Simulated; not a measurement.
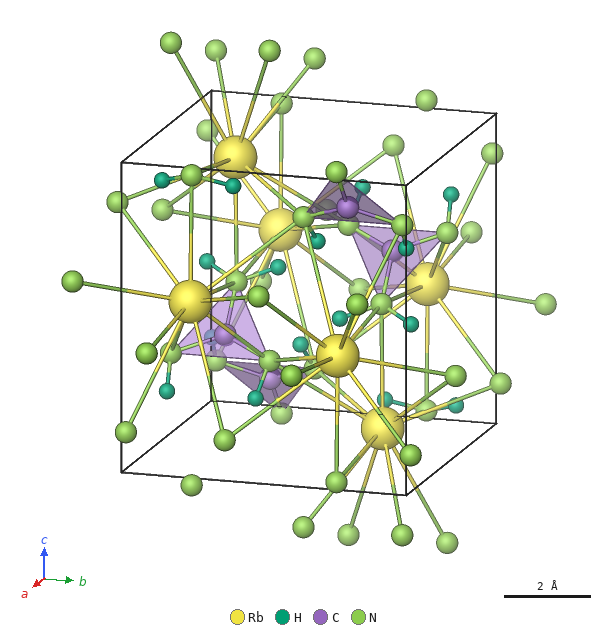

Crystal structure, polyhedral style, seen slightly off an axis. The conventional unit cell is drawn as a box. A few atoms beyond the faces are included.

The lattice constants are a = 6.937 Å, b = 7.001 Å, c = 7.509 Å, α = 90.00°, β = 90.00°, γ = 90.00°.

Treated as bonds: C–N up to 1.71 Å, H–N up to 1.32 Å, N–Rb up to 3.78 Å (cut-off distances).

The composition is RbH4CN3.

**Give the coordination environment of H.**

Each H has one N at about 1.0 Å.

**What is the coordination of C?**

Each C has three N in a distorted trigonal planar arrangement at about 1.3 Å.

**What kind of network do the bonds form?**

With all bonds counted the structure is a three-dimensional framework. Leaving out the bonds to Rb, what remains is separate H4CN3 groups.

**Which coordination polyhedra are shown, and how do they join?**

The polyhedra are CN3 triangles; they share no atoms with one another.

Its origin is a measured structure from the Crystallography Open Database. The atoms were relaxed in a fixed cell with DFT, PBE, plane-wave PAW, scalar-relativistic.

Time and hardware: the run behind this (36 atoms in its input) took 6.9 min of wall time on one thread of Arm Neoverse V1, with a peak memory of 1.1 GiB. Launch command: `dft run input.yaml --threads 1 --pin off --max-ram 3072MiB --backend cpu --events-out ev --progress --plain --runs-dir out`. The host was shared, and the program was a development build.
